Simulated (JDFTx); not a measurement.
**Run report: BaS, band-structure run**

System: BaS (2 atoms in the cell).
Method: Kohn-Sham DFT of a periodic cell, revPBE, PseudoDojo-SR-PBE-0.5-standard, no spin polarisation (JDFTx 1.7.0 (patched build)).

The structure derives from an entry of the Crystallography Open Database. The run did not end well.

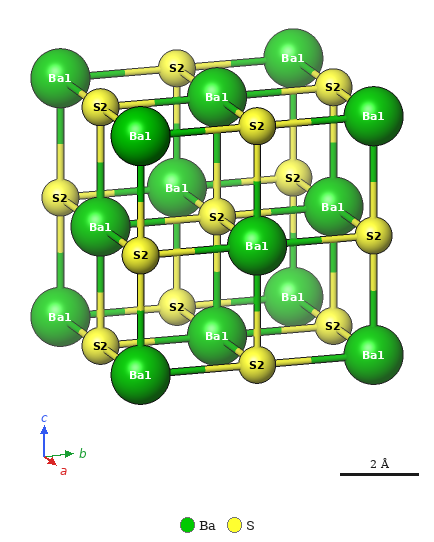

*The structure (ball-and-stick view of the cell 4 times as large as that of the calculation, set on its symmetry axes, seen slightly off an axis; atoms are numbered from 1 in the order of the input).*

Near neighbours in the crystal (not all of them lie inside the picture): Ba has 6 S at 3.19 Å; S has 6 Ba at 3.19 Å.

**Input**
```
lattice \
    0.0000000000     6.0353128105     6.0353128105 \
    6.0353128105     0.0000000000     6.0353128105 \
    6.0353128105     6.0353128105     0.0000000000
coords-type Cartesian
ion Ba     0.0000000000     0.0000000000     0.0000000000 1
ion S      6.0353128105     6.0353128105     6.0353128105 1

ion-species pseudo/Ba.upf
ion-species pseudo/S.upf
elec-cutoff 26 208
elec-ex-corr gga-x-pbe-r gga-c-pbe
elec-smearing Fermi 0.0018374661
elec-n-bands 14
electronic-minimize nIterations 30 energyDiffThreshold 1e-06
davidson-band-ratio 1.3
forces-output-coords Cartesian
include path.kpoints
symmetries none
fix-electron-density run.$VAR

dump-name bands.$VAR
dump End Ecomponents EigStats BandEigs Kpoints Forces
```

**File path.kpoints**
```
kpoint +0.0000000000 +0.0000000000 +0.0000000000 0.020000000000
kpoint +0.0714285714 +0.0000000000 +0.0714285714 0.020000000000
kpoint +0.1428571429 +0.0000000000 +0.1428571429 0.020000000000
kpoint +0.2142857143 +0.0000000000 +0.2142857143 0.020000000000
kpoint +0.2857142857 +0.0000000000 +0.2857142857 0.020000000000
kpoint +0.3571428571 +0.0000000000 +0.3571428571 0.020000000000
kpoint +0.4285714286 +0.0000000000 +0.4285714286 0.020000000000
kpoint +0.5000000000 +0.0000000000 +0.5000000000 0.020000000000
kpoint +0.5000000000 +0.0833333333 +0.5833333333 0.020000000000
kpoint +0.5000000000 +0.1666666667 +0.6666666667 0.020000000000
kpoint +0.5000000000 +0.2500000000 +0.7500000000 0.020000000000
kpoint +0.4375000000 +0.3125000000 +0.7500000000 0.020000000000
kpoint +0.3750000000 +0.3750000000 +0.7500000000 0.020000000000
kpoint +0.3281250000 +0.3281250000 +0.6562500000 0.020000000000
kpoint +0.2812500000 +0.2812500000 +0.5625000000 0.020000000000
kpoint +0.2343750000 +0.2343750000 +0.4687500000 0.020000000000
kpoint +0.1875000000 +0.1875000000 +0.3750000000 0.020000000000
kpoint +0.1406250000 +0.1406250000 +0.2812500000 0.020000000000
kpoint +0.0937500000 +0.0937500000 +0.1875000000 0.020000000000
kpoint +0.0468750000 +0.0468750000 +0.0937500000 0.020000000000
kpoint +0.0000000000 +0.0000000000 +0.0000000000 0.020000000000
kpoint +0.0833333333 +0.0833333333 +0.0833333333 0.020000000000
kpoint +0.1666666667 +0.1666666667 +0.1666666667 0.020000000000
kpoint +0.2500000000 +0.2500000000 +0.2500000000 0.020000000000
kpoint +0.3333333333 +0.3333333333 +0.3333333333 0.020000000000
kpoint +0.4166666667 +0.4166666667 +0.4166666667 0.020000000000
kpoint +0.5000000000 +0.5000000000 +0.5000000000 0.020000000000
kpoint +0.5250000000 +0.4500000000 +0.5250000000 0.020000000000
kpoint +0.5500000000 +0.4000000000 +0.5500000000 0.020000000000
kpoint +0.5750000000 +0.3500000000 +0.5750000000 0.020000000000
kpoint +0.6000000000 +0.3000000000 +0.6000000000 0.020000000000
kpoint +0.6250000000 +0.2500000000 +0.6250000000 0.020000000000
kpoint +0.5625000000 +0.2500000000 +0.6875000000 0.020000000000
kpoint +0.5000000000 +0.2500000000 +0.7500000000 0.020000000000
kpoint +0.5000000000 +0.2916666667 +0.7083333333 0.020000000000
kpoint +0.5000000000 +0.3333333333 +0.6666666667 0.020000000000
kpoint +0.5000000000 +0.3750000000 +0.6250000000 0.020000000000
kpoint +0.5000000000 +0.4166666667 +0.5833333333 0.020000000000
kpoint +0.5000000000 +0.4583333333 +0.5416666667 0.020000000000
kpoint +0.5000000000 +0.5000000000 +0.5000000000 0.020000000000
kpoint +0.4791666667 +0.4791666667 +0.5416666667 0.020000000000
kpoint +0.4583333333 +0.4583333333 +0.5833333333 0.020000000000
kpoint +0.4375000000 +0.4375000000 +0.6250000000 0.020000000000
kpoint +0.4166666667 +0.4166666667 +0.6666666667 0.020000000000
kpoint +0.3958333333 +0.3958333333 +0.7083333333 0.020000000000
kpoint +0.3750000000 +0.3750000000 +0.7500000000 0.020000000000
kpoint +0.6250000000 +0.2500000000 +0.6250000000 0.020000000000
kpoint +0.5833333333 +0.1666666667 +0.5833333333 0.020000000000
kpoint +0.5416666667 +0.0833333333 +0.5416666667 0.020000000000
kpoint +0.5000000000 +0.0000000000 +0.5000000000 0.020000000000
```

Run as:
```bash
jdftx -c 1 -i bands.in -o bands.out
```

**The program's output**
```
*************** JDFTx 1.7.0 (patched build) ***************

Input parsed successfully to the following command list (including defaults):
[... the input with its defaults ...]

---------- Initializing the Grid ----------
R =
[            0      6.03531      6.03531  ]
[      6.03531            0      6.03531  ]
[      6.03531      6.03531            0  ]
unit cell volume = 439.673
G =
[  -0.520535   0.520535   0.520535  ]
[   0.520535  -0.520535   0.520535  ]
[   0.520535   0.520535  -0.520535  ]
Minimum fftbox size, Smin = [  56  56  56  ]
Chosen fftbox size, S = [  56  56  56  ]

---------- Initializing tighter grid for wavefunction operations ----------
R =
[            0      6.03531      6.03531  ]
[      6.03531            0      6.03531  ]
[      6.03531      6.03531            0  ]
unit cell volume = 439.673
G =
[  -0.520535   0.520535   0.520535  ]
[   0.520535  -0.520535   0.520535  ]
[   0.520535   0.520535  -0.520535  ]
Minimum fftbox size, Smin = [  40  40  40  ]
Chosen fftbox size, S = [  40  40  40  ]

---------- Exchange Correlation functional ----------
Initialized LibXC exchange functional 'Revised PBE from Zhang & Yang'
Initialized LibXC correlation functional 'Perdew, Burke & Ernzerhof'

---------- Setting up pseudopotentials ----------
Width of ionic core gaussian charges (only for fluid interactions / plotting) set to 0

Reading pseudopotential file 'pseudo/Ba.upf':
  'Ba' pseudopotential, 'PBE' functional
  Generated using ONCVPSP code by D. R. Hamann
  10 valence electrons, 3 orbitals, 8 projectors, 1001 radial grid points, with lMax = 3
    5S    l: 0   occupation:  2.0   eigenvalue: -1.237518
    5P    l: 1   occupation:  6.0   eigenvalue: -0.688554
    6S    l: 0   occupation:  2.0   eigenvalue: -0.118700
  Core radius for overlap checks: 2.05 bohrs.

Reading pseudopotential file 'pseudo/S.upf':
  'S' pseudopotential, 'PBE' functional
  Generated using ONCVPSP code by D. R. Hamann
  6 valence electrons, 2 orbitals, 6 projectors, 1001 radial grid points, with lMax = 2
    3S    l: 0   occupation:  2.0   eigenvalue: -0.634163
    3P    l: 1   occupation:  4.0   eigenvalue: -0.257567
  Core radius for overlap checks: 1.43 bohrs.

Initialized 2 species with 2 total atoms.

Folded 50 k-points by 1x1x1 to 50 k-points.

---------- Setting up k-points, bands, fillings ----------
No reducable k-points.
Computing the number of bands and number of electrons
Calculating initial fillings.
nElectrons:  16.000000   nBands: 14   nStates: 50

----- Setting up reduced wavefunction bases (one per k-point) -----
average nbasis = 2781.040 , ideal nbasis = 2784.091

---------- Setting up ewald sum ----------
Optimum gaussian width for ewald sums = 2.741135 bohr.
Real space sum over 1331 unit cells with max indices [  5  5  5  ]
Reciprocal space sum over 2197 terms with max indices [  6  6  6  ]

---------- Allocating electronic variables ----------
Reading n from file 'run.n' ... done
Initializing wave functions:  linear combination of atomic orbitals
Note: number of bands (14) exceeds available atomic orbitals (9)

----------- Band structure minimization -------------
Minimization will be done independently for each quantum number.

---- Minimization of quantum number:     0  [ +0.0000000 +0.0000000 +0.0000000 ]  0.040000000 ----
BandDavidson: Iter:   0  Eband: +0.129205385588244
BandDavidson: Iter:   1  Eband: +0.082169628463088  dEband: -4.703576e-02
BandDavidson: Iter:   2  Eband: +0.063535055964770  dEband: -1.863457e-02
BandDavidson: Iter:   3  Eband: +0.058752859743252  dEband: -4.782196e-03
[... 1551 lines of inner loops ...]
BandDavidson: Iter:  20  Eband: +0.072803082449355  dEband: -8.647438e-07
BandDavidson: Converged (dEband<1.000000e-06)
BandMinimize: None of the convergence criteria satisfied for 35 of 50 quantum numbers.
	FillingsUpdate:  mu: +0.261329580  nElectrons: 16.000000

Dumping 'bands.eigStats' ...
	eMin: -0.739538 at state 0 ( [ +0.000000 +0.000000 +0.000000 ] spin 0 )
	HOMO: +0.217202 at state 0 ( [ +0.000000 +0.000000 +0.000000 ] spin 0 )
	mu  : +0.261330
	LUMO: +0.302770 at state 7 ( [ +0.500000 +0.000000 +0.500000 ] spin 0 )
	eMax: +0.551504 at state 33 ( [ +0.500000 +0.250000 -0.250000 ] spin 0 )
	HOMO-LUMO gap: +0.085568
	Optical gap  : +0.089437 at state 49 ( [ +0.500000 +0.000000 +0.500000 ] spin 0 )
WARNING: the last solve of the electrons (or of bands or displaced states from it) ended unconverged.
Done!
```

**What the run reported**

| quantity | value |
| --- | --- |
| outcome | not converged |
| space group (tolerance 0.01 Å) | Fm-3m (225) |
| electrons treated | 16 |
| gap on the band path | 2.33 eV |
| hardware | 1 thread of Arm Neoverse V2, 24 GiB of memory available, shared host |
| wall time | 51 s |
| peak memory | 0.09 GiB |

**Diagnosis**

The run did not converge. Its last values aren't those of a finished run. Notes on the run: WARNING: the last solve of the electrons (or of bands or displaced states from it) ended unconverged. Points of doubt noted for this run: top bands loose at some k.
